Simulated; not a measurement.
Consider MoSe₂.

```yaml
crystal:
  lattice:
    - [1.63571, 2.83313, 0.00000]
    - [-4.90713, 2.83313, 0.00000]
    - [0.00000, -1.88875, 6.58199]
  atoms:
    - { symbol: Mo, position: [0.49964, 0.49988, 0.99928] }
    - { symbol: Mo, position: [0.99964, 0.99988, 0.99928] }
    - { symbol: Se, position: [0.62604, 0.20868, 0.25207] }
    - { symbol: Se, position: [0.12604, 0.70868, 0.25207] }
    - { symbol: Se, position: [0.37333, 0.12444, 0.74665] }
    - { symbol: Se, position: [0.87333, 0.62444, 0.74665] }
```

Space group R3m; a cell that goes back to a database of computed crystals (as listed there, or changed since), not necessarily the ambient phase; computed without spin polarisation.

All numbers below come from DFT PBEsol, scalar-relativistic, plane waves, PAW.

> Predict the valence pseudo-density and electron localisation function between the atoms.

Mo–Se (2.52 Å): ρ is about 0.54 e/Å³ halfway; the ELF is about 0.50 at the midpoint.

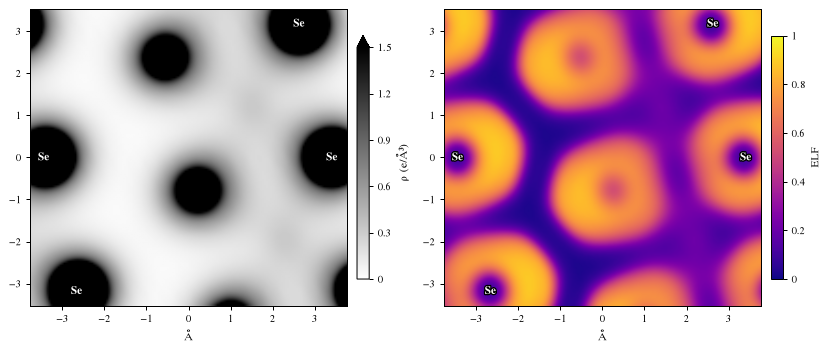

Computed valence pseudo-density and electron localisation function on the (11̄0) plane of the calculation cell, in this order. Atoms just off the plane (Se, 0.5 Å away) can leave unmarked features too.

The density is the valence pseudo-density of a PAW calculation; it isn't the true density close to the nuclei.

Timing: the PBEsol cell relaxation behind this (6 atoms in its input) took 4.7 min of wall time on one thread of Arm Neoverse V1, with a peak memory of 0.98 GiB. Command: `dft run input.yaml --threads 1 --pin off --max-ram 2560MiB --backend cpu --events-out ev --progress --plain --runs-dir out`. The host was shared with other jobs. The program was a development build.
